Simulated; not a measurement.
**Two runs on Pt16Te23F**

System: Pt16Te23F (defect cell, 40 atoms in the cell).
Method of run 1: DFT PBE, scalar-relativistic, plane waves, PAW, spin-polarised.

The structure derives from a Materials Project entry. Text and figures count atoms from 1; the logs count them from 0 in places.

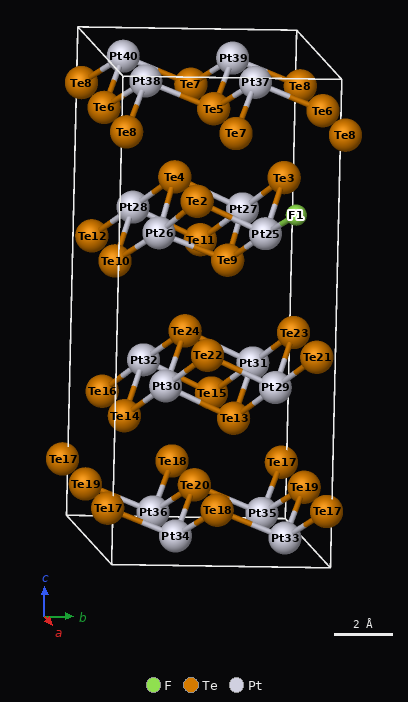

The structure (ball-and-stick view of the reduced cell, seen slightly off an axis; atoms are numbered from 1 in the order of the input).

### The input, run 1
```yaml
crystal:
  lattice:
    - [6.957918, -4.017536, 0.0]
    - [6.957918, 4.017536, 0.0]
    - [-2.337081, 0.0, 17.762142]
  atoms:
    - { symbol: F, position: [0.0956460749, 0.173153646, 0.7113361059], spin: 0.2 }
    - { symbol: Te, position: [0.1268009651, 0.6210492146, 0.7335061352] }
    - { symbol: Te, position: [0.6255776404, 0.1205893984, 0.7351376886] }
    - { symbol: Te, position: [0.6241739635, 0.6205171155, 0.7333330134] }
    - { symbol: Te, position: [0.4772103699, 0.4814586022, 0.8886751664] }
    - { symbol: Te, position: [0.4776914222, 0.9817921342, 0.8879225276] }
    - { symbol: Te, position: [0.9776814478, 0.4822473113, 0.8883132564] }
    - { symbol: Te, position: [0.9779600079, 0.9820719991, 0.8883100656] }
    - { symbol: Te, position: [0.4421730371, 0.4087836179, 0.5825446997] }
    - { symbol: Te, position: [0.4292095678, 0.9258968527, 0.5789314153] }
    - { symbol: Te, position: [0.929040917, 0.4330134612, 0.5752813901] }
    - { symbol: Te, position: [0.9390450865, 0.9267366009, 0.5787680251] }
    - { symbol: Te, position: [0.3792850686, 0.3782032596, 0.2654825398] }
    - { symbol: Te, position: [0.3820705345, 0.8767075256, 0.2669702693] }
    - { symbol: Te, position: [0.8805842266, 0.3760395887, 0.2667617158] }
    - { symbol: Te, position: [0.8781260096, 0.8757564757, 0.2671336685] }
    - { symbol: Te, position: [0.0156509602, 0.0205809137, 0.1136901303] }
    - { symbol: Te, position: [0.0162502916, 0.5202174598, 0.1128443624] }
    - { symbol: Te, position: [0.5169105523, 0.0192016213, 0.1127701175] }
    - { symbol: Te, position: [0.5165165172, 0.5212869678, 0.1143608307] }
    - { symbol: Te, position: [0.0720955627, 0.0695314128, 0.4234481129] }
    - { symbol: Te, position: [0.0749926384, 0.5684441208, 0.4237899279] }
    - { symbol: Te, position: [0.5707073513, 0.0728340879, 0.4237532101] }
    - { symbol: Te, position: [0.5706893298, 0.5684439307, 0.4239056902] }
    - { symbol: Pt, position: [0.2752121426, 0.2742936803, 0.6545340624], spin: 0.2 }
    - { symbol: Pt, position: [0.2861042727, 0.7589321591, 0.6519264163], spin: 0.2 }
    - { symbol: Pt, position: [0.7807139862, 0.2745847847, 0.654516224], spin: 0.2 }
    - { symbol: Pt, position: [0.778398118, 0.7756528802, 0.654851479] }
    - { symbol: Pt, position: [0.2259688193, 0.2232848968, 0.3449446831] }
    - { symbol: Pt, position: [0.2255489647, 0.724475596, 0.3447795512] }
    - { symbol: Pt, position: [0.726387956, 0.2229849619, 0.3449837446] }
    - { symbol: Pt, position: [0.7270496879, 0.7222933217, 0.3477802424] }
    - { symbol: Pt, position: [0.1720149152, 0.1747502223, 0.0426588607] }
    - { symbol: Pt, position: [0.1732083382, 0.6747870344, 0.0432272832] }
    - { symbol: Pt, position: [0.670032396, 0.1773392684, 0.0428455922] }
    - { symbol: Pt, position: [0.6712323609, 0.674451758, 0.0422393682] }
    - { symbol: Pt, position: [0.3230233149, 0.3258843358, 0.9592591195] }
    - { symbol: Pt, position: [0.3232891221, 0.8268378061, 0.9587627028] }
    - { symbol: Pt, position: [0.8237670581, 0.3266282017, 0.9585356737] }
    - { symbol: Pt, position: [0.8228655599, 0.8269735591, 0.9589628531] }
magnetization:
  spin_polarized: true
basis:
  ecutwfc: 420
  fft_grid_basis: typed
kpoints:
  mp_grid: { grid: [2, 2, 1] }
hamiltonian:
  xc: pbe
scf:
  occupations: { method: gaussian, width: 0.05 }
output:
  forces: true
  stress: false
  eigenvalues: true
  bader: true
  write_density: true
  volumetric_format: npy
  populations: true
```

Launched with:
```bash
dft run input.yaml --threads 8 --pin off --max-ram 16384MiB --backend cpu --events-out ev --progress --plain --runs-dir out
```

Hardware: 8 threads of Intel Xeon @ 2.90GHz (Ice Lake), 32 GiB of memory available, shared host.

### Output, shortened to warnings, some set-up lines, iterations and results (run 1)
```
WARN: the starting moments were not kept: the SCF closed with an absolute magnetisation of 2.3e-5 μB, where they sum to 0.8 μB in size (4 sites). That is at most 0.1 of that sum. Measured as dr2_m measures the in/out step, that magnetisation stands 1.1e-11 eV from none, at or under the dr2_threshold of 1.0e-7 eV: it is no larger than a step whose dr2_m would equal this threshold. The system may …
Basis set: ecut = 420 eV, 19463 PW (Γ), exchange–correlation on 108×108×240 points (8 copies of the dense FFT grid, shifted against one another)
Symmetry: 1 space group operations
k-points: 4
Initial density: superposition of atomic densities (chi_scale 0.1, normalization cell, long waves 79 % of neutral atoms (reshape's long-wave potential 1.79 eV rms, cloud 1.95 Å wide))
[...]
SCF iter   1: F=—  HF=-361735.124902 eV  |F-HF|=—  |Δ(HF+E_count)|=         —  Δρ=4.34e-2 (↑4.19e-2 ↓4.34e-2)  dr2=9.70e1  dr2_m=6.74e-2  M=0.589 μB ∫|m|=0.717 μB  β_m=0.30  …
SCF iter   2: F=—  HF=-361732.222734 eV  |F-HF|=—  |Δ(HF+E_count)|=         —  Δρ=2.35e-2 (↑1.91e-2 ↓2.35e-2)  dr2=4.68e1  dr2_m=2.38e-1  M=0.740 μB ∫|m|=0.954 μB  β_m=0.30  …
SCF iter   3: F=—  HF=-361729.598491 eV  |F-HF|=—  |Δ(HF+E_count)|=    2.62e0  Δρ=1.36e-2 (↑1.36e-2 ↓1.21e-2)  dr2=2.60e1  dr2_m=5.86e-2  M=0.147 μB ∫|m|=0.290 μB  β_m=0.45  …
SCF iter   4: F=—  HF=-361728.304801 eV  |F-HF|=—  |Δ(HF+E_count)|=    1.29e0  Δρ=6.03e-3 (↑5.48e-3 ↓6.03e-3)  dr2=1.02e1  dr2_m=9.42e-3  M=0.040 μB ∫|m|=0.085 μB  β_m=0.56  …
SCF iter   5: F=—  HF=-361728.500930 eV  |F-HF|=—  |Δ(HF+E_count)|=   1.96e-1  Δρ=2.83e-3 (↑2.73e-3 ↓2.83e-3)  dr2=1.52e0  dr2_m=3.93e-3  M=0.021 μB ∫|m|=0.036 μB  β_m=0.75  …
[... 9 lines ...]
SCF iter  15: F=—  HF=-361728.436568 eV  |F-HF|=—  |Δ(HF+E_count)|=   5.12e-7  Δρ=4.31e-6 (↑4.31e-6 ↓4.27e-6)  dr2=2.46e-6  dr2_m=1.74e-10  M=-0.000 μB ∫|m|=0.000 μB  …
SCF iter  16: F=—  HF=-361728.436568 eV  |F-HF|=—  |Δ(HF+E_count)|=   2.12e-7  Δρ=2.85e-6 (↑2.80e-6 ↓2.85e-6)  dr2=1.48e-6  dr2_m=3.20e-10  M=-0.000 μB ∫|m|=0.000 μB  …
SCF iter  17: F=—  HF=-361728.436568 eV  |F-HF|=—  |Δ(HF+E_count)|=   9.72e-9  Δρ=2.07e-6 (↑2.07e-6 ↓1.85e-6)  dr2=4.41e-7  dr2_m=2.10e-10  M=-0.000 μB ∫|m|=0.000 μB  …
SCF iter  18: F=-361728.436568 eV  HF=-361728.436568 eV  |F-HF|=6.48e-8  |Δ(HF+E_count)|=   2.73e-8  Δρ=9.95e-7 (↑9.66e-7 ↓9.95e-7)  dr2=9.02e-8  dr2_m=3.78e-11  M=-0.000 μB …
SCF 1 converged in 18 iterations: F = -361728.436568 eV  dr2 = 9.02e-8
WARN: the starting moments were not kept: the SCF closed with an absolute magnetisation of 2.3e-5 μB, where they sum to 0.8 μB in size (4 sites). That is at most 0.1 of that sum. Measured as dr2_m measures the in/out step, that magnetisation stands 1.1e-11 eV from none, at or under the …
SCF converged after 18 iterations
Magnetization: -0.0000 μB (331.5000 up, 331.5000 down)
Absolute magnetization: 0.0000 μB (∫|ρ↑−ρ↓|, with the PAW one-centre terms)
Spin contamination: 0.0000 ħ² per cell (⟨S²⟩ above its minimum at these occupations)
[...]
```

Run 2 used a changed input.

### The two runs side by side

| quantity | run 1 | run 2 |
| --- | --- | --- |
| outcome | converged | converged |
| free energy per atom (eV) | −9043.2109 | −9043.5288 |
| energy per atom, smearing taken to zero (eV) | −9043.2104 | −9043.5284 |
| net moment of the cell (μB) | 0.00 | 0.00 |
| absolute moment of the cell (μB) | 0.00 | 0.00 |
| largest force (eV/Å) | 0.046 | 0.108 |
| SCF iterations | 18 | 18 |
| irreducible k-points | 4 | 4 |
| plane waves at Γ | 19463 | 19463 |
| wall time (shared host) | 1.9 min | 1.9 min |

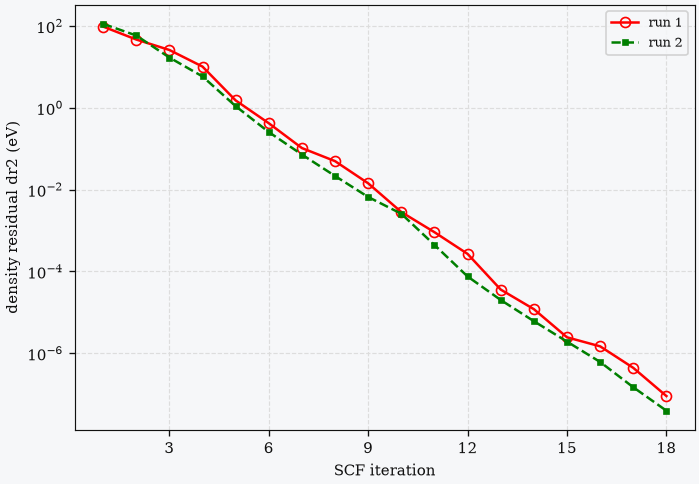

Convergence of the two runs: density residual dr2 against the SCF iteration. Run 1 takes 18 iterations in all, and run 2 takes 18.

Which change of the input explains these differences?

The change (lines with − go, lines with + come):
```diff
+total_charge: 1
```

The total energies belong to different systems, so their difference says nothing on which is more stable or more accurate. The largest force goes from 0.046 to 0.108 eV/Å. A charged cell is computed with a uniform neutralising background, so its energy and pressure depend on the cell and aren't those of a real crystal. The number of SCF iterations is the same.

### Output, shortened to warnings, some set-up lines, iterations and results (run 2)
```
WARN: the starting moments were not kept: the SCF closed with an absolute magnetisation of 9.4e-6 μB, where they sum to 0.8 μB in size (4 sites). That is at most 0.1 of that sum. Measured as dr2_m measures the in/out step, that magnetisation stands 1.5e-12 eV from none, at or under the dr2_threshold of 1.0e-7 eV: it is no larger than a step whose dr2_m would equal this threshold. The system may …
Basis set: ecut = 420 eV, 19463 PW (Γ), exchange–correlation on 108×108×240 points (8 copies of the dense FFT grid, shifted against one another)
Symmetry: 1 space group operations
k-points: 4
Initial density: superposition of atomic densities (chi_scale 0.1, normalization cell, long waves 79 % of neutral atoms scaled as one to the charged cell's electrons (reshape's long-wave potential 1.79 eV rms, cloud 1.95 Å wide))
[...]
SCF iter   1: F=—  HF=-361746.960877 eV  |F-HF|=—  |Δ(HF+E_count)|=         —  Δρ=4.39e-2 (↑4.00e-2 ↓4.39e-2)  dr2=1.13e2  dr2_m=1.37e-1  M=0.921 μB ∫|m|=1.010 μB  β_m=0.30  …
SCF iter   2: F=—  HF=-361745.096601 eV  |F-HF|=—  |Δ(HF+E_count)|=    1.86e0  Δρ=2.47e-2 (↑1.82e-2 ↓2.47e-2)  dr2=5.87e1  dr2_m=4.04e-1  M=1.055 μB ∫|m|=1.226 μB  β_m=0.44  …
SCF iter   3: F=—  HF=-361740.857064 eV  |F-HF|=—  |Δ(HF+E_count)|=    4.24e0  Δρ=1.47e-2 (↑9.10e-3 ↓1.47e-2)  dr2=1.70e1  dr2_m=4.16e-1  M=0.138 μB ∫|m|=0.270 μB  β_m=0.58  …
SCF iter   4: F=—  HF=-361741.283177 eV  |F-HF|=—  |Δ(HF+E_count)|=   4.26e-1  Δρ=3.20e-3 (↑3.20e-3 ↓3.20e-3)  dr2=5.86e0  dr2_m=9.28e-4  M=0.069 μB ∫|m|=0.094 μB  β_m=0.60  …
SCF iter   5: F=—  HF=-361741.220695 eV  |F-HF|=—  |Δ(HF+E_count)|=   6.25e-2  Δρ=4.89e-3 (↑2.99e-3 ↓4.89e-3)  dr2=1.10e0  dr2_m=7.15e-2  M=0.025 μB ∫|m|=0.084 μB  β_m=0.80  …
[... 9 lines ...]
SCF iter  15: F=—  HF=-361741.153446 eV  |F-HF|=—  |Δ(HF+E_count)|=   2.49e-7  Δρ=5.34e-6 (↑5.34e-6 ↓4.53e-6)  dr2=1.93e-6  dr2_m=3.37e-9  M=0.000 μB ∫|m|=0.000 μB  β_m=0.78  …
SCF iter  16: F=—  HF=-361741.153446 eV  |F-HF|=—  |Δ(HF+E_count)|=   8.85e-8  Δρ=1.91e-6 (↑1.91e-6 ↓1.87e-6)  dr2=6.14e-7  dr2_m=3.12e-10  M=0.000 μB ∫|m|=0.000 μB  β_m=0.83 …
SCF iter  17: F=—  HF=-361741.153446 eV  |F-HF|=—  |Δ(HF+E_count)|=   4.70e-8  Δρ=1.07e-6 (↑1.06e-6 ↓1.07e-6)  dr2=1.48e-7  dr2_m=2.30e-11  M=0.000 μB ∫|m|=0.000 μB  β_m=0.82 …
SCF iter  18: F=-361741.153446 eV  HF=-361741.153446 eV  |F-HF|=2.47e-8  |Δ(HF+E_count)|=   6.05e-9  Δρ=7.45e-7 (↑7.32e-7 ↓7.45e-7)  dr2=3.95e-8  dr2_m=3.87e-12  M=0.000 μB …
SCF 1 converged in 18 iterations: F = -361741.153446 eV  dr2 = 3.95e-8
WARN: the starting moments were not kept: the SCF closed with an absolute magnetisation of 9.4e-6 μB, where they sum to 0.8 μB in size (4 sites). That is at most 0.1 of that sum. Measured as dr2_m measures the in/out step, that magnetisation stands 1.5e-12 eV from none, at or under the …
SCF converged after 18 iterations
Magnetization: 0.0000 μB (331.0000 up, 331.0000 down)
Absolute magnetization: 0.0000 μB (∫|ρ↑−ρ↓|, with the PAW one-centre terms)
Spin contamination: 0.0000 ħ² per cell (⟨S²⟩ above its minimum at these occupations)
[...]
```

For both runs: Warnings: starting moments were lost or changed. Spin–orbit coupling is left out, which matters for Pt.
